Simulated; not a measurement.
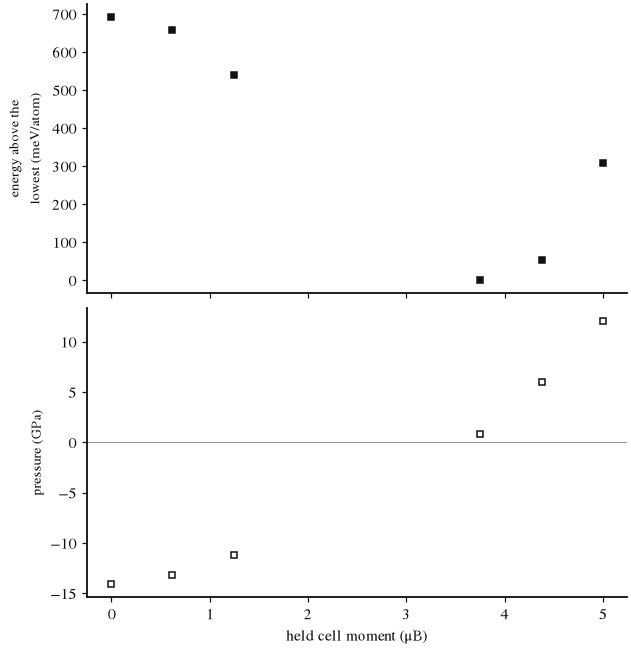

The figure shows the energy above the lowest and pressure against held cell moment for MnHg, space group P4/mmm (No. 123).

Cell as given: a = 3.288 Å, b = 3.288 Å, c = 3.313 Å, α = 90.00°, β = 90.00°, γ = 90.00°; 2 atoms.

How it was computed, with an electronic-structure code: fixed-spin-moment curve at fixed atoms: the total collinear moment of the cell is held, energies count from the lowest point of the curve, pressure is positive in compression; plane-wave DFT of a periodic cell. Level: PBE, collinear spin.

cell charge 0 e; exact exchange fraction 0; potentials PAW default; wave cutoff 420 eV; k mesh 12x12x12; occupation rule Gaussian; occupation width 0.1 eV.

The points at held cell moment 1.88 μB, 2.50 μB and 3.12 μB are left out of the plot. What values does the calculation give there?

```csv
held cell moment (μB),energy above the lowest (meV/atom),pressure (GPa)
1.88,386,-9.3
2.50,217,-7.0
3.12,74,-3.5
```

Caveats: one run started without moments; the state may not be the lowest.

Cost: 9 timed runs behind this (PBE single point; inputs of 2 atoms) took 7.6 to 28 s of wall time each (median 15 s), on one thread of Arm Neoverse V2. Launch command: `dft run input.yaml --threads 1 --pin off --max-ram 2560MiB --backend cpu --events-out ev --progress --plain --runs-dir out`. The hosts were shared, and the program was a development build.
